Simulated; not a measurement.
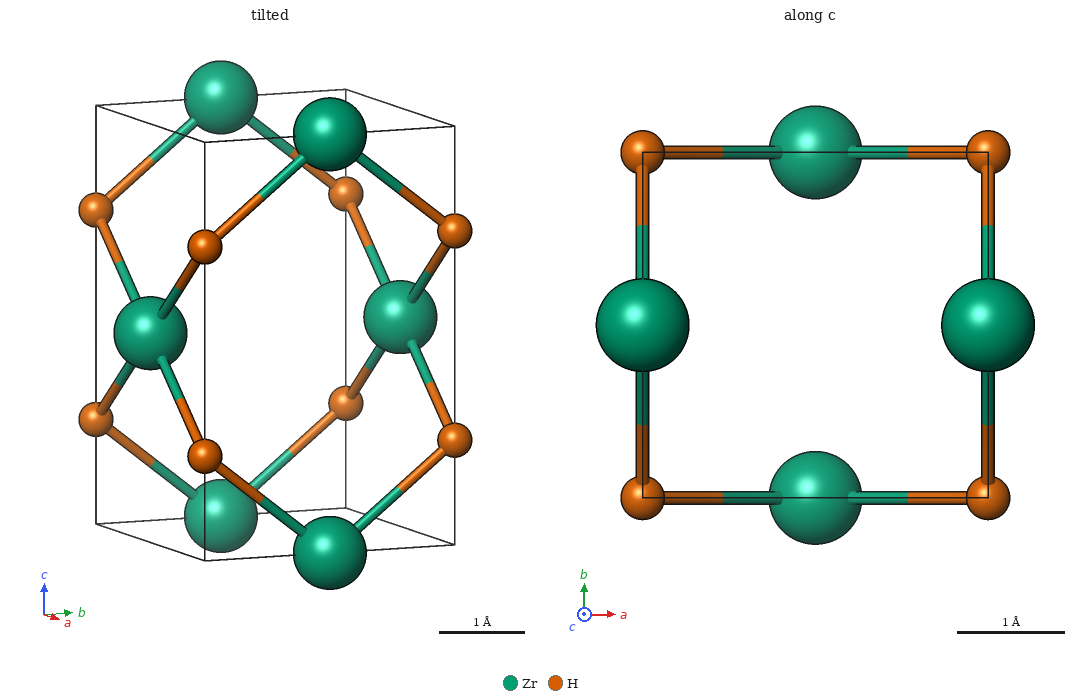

Structure drawing (ball-and-stick), viewed slightly off an axis and along the c axis. The conventional unit cell is drawn as a box. Cell: a = 3.23 Å, b = 3.23 Å, c = 5.02 Å, α = 90.00°, β = 90.00°, γ = 90.00°.

The initial geometry was a structure as deposited in the Crystallography Open Database. Earlier steps of the study, as a rule a relaxation of our own, may have changed the cell and positions, so they can lie some per cent off the listed ones. An electronic-structure calculation with the program was run on it.

What is this?

The solid is ZrH. Space group: P4_2/mmc (No. 131). Lattice: primitive tetragonal. The cell has 4 atoms, namely 2 Zr, 2 H. Each Zr atom is coordinated by four H in a distorted square planar arrangement at about 2.0 Å. H is coordinated by four Zr in a tetrahedral arrangement at about 2.0 Å. Not all metal-metal contacts are counted. The bonds build a three-dimensional framework.

Run with DFT PBE, scalar-relativistic, plane waves, PAW and these settings: E_cut = 420 eV, k-points on a 14×14×10 grid, Gaussian smearing of 0.1 eV, no spin polarisation.

What does the calculation say: metal or gapped?

A metal: bands cross the Fermi level.

List the Bader charges.

Zr +0.84 e; H -0.84 e.

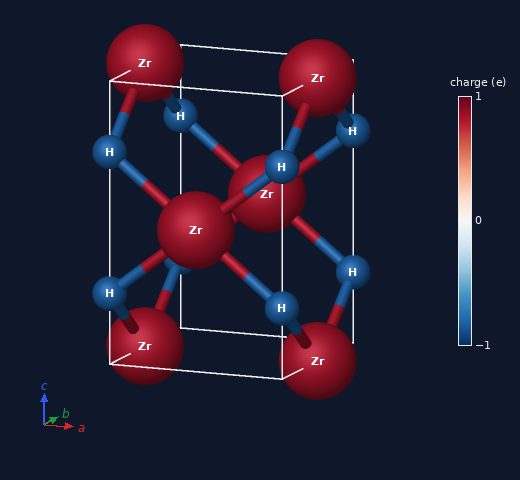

The atoms coloured by those charges. The run's cell of 4 atoms is drawn.

Do the forces and the stress vanish for this geometry?

Yes. All forces vanish to within 0.01 eV/Å. The pressure is 0.0 GPa, close to zero.

The PBE single point behind this (4 atoms in its input) needed 53 s (wall time) on one thread of Arm Neoverse V1, with a peak memory of 0.5 GiB. Command: `dft run input.yaml --threads 1 --pin off --max-ram 2560MiB --backend cpu --events-out ev --progress --plain --runs-dir out`. The host was shared, and the program was a development build.
